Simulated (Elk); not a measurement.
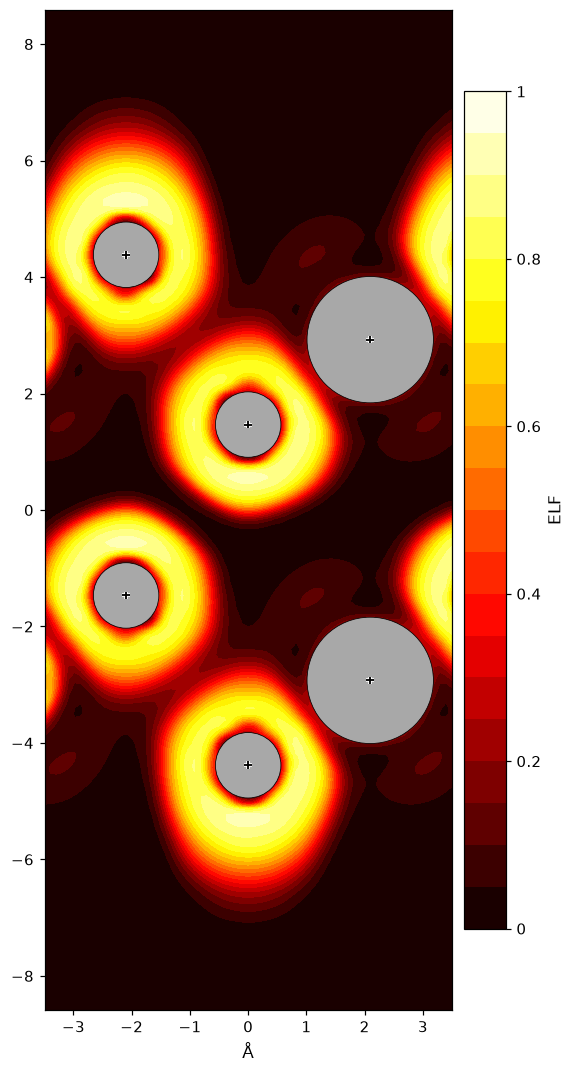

The ELF on a plane through atoms (crosses mark nuclei in the plane; grey discs cover the cores).

The calculation used Elk, Kohn-Sham DFT of a periodic cell, PBE, APW+lo.

Candidates:
A. Ta (slab), a = 2.86 Å, b = 2.86 Å, c = 24.34 Å, α = 90.00°, β = 90.00°, γ = 109.47°. Not relaxed (largest force component 0.4 eV/Å).
B. In (slab), a = 3.25 Å, b = 3.38 Å, c = 25.87 Å, α = 90.00°, β = 90.00°, γ = 118.78°. 
C. ZrS2 (slab), a = 3.63 Å, b = 3.63 Å, c = 23.77 Å, α = 90.00°, β = 90.00°, γ = 120.00°. 

Which candidate gave the map?

Candidate C: ZrS2 on the (110) plane of the calculation cell, a cut from vacuum to vacuum, which holds S and Zr. Zr–S (2.55 Å): the ELF peaks at about 0.85 in the valence shell of S, 0.9 Å from its nucleus, and is about 0.40 at the midpoint.

Run times: 3 timed runs behind this (PBE single point; inputs of 5 to 6 atoms) took 58 to 71 s of wall time each, on 8 threads of Arm Neoverse V2. Launch command: `OMP_NUM_THREADS=8 elk`. The hosts were shared, so the times are rough.
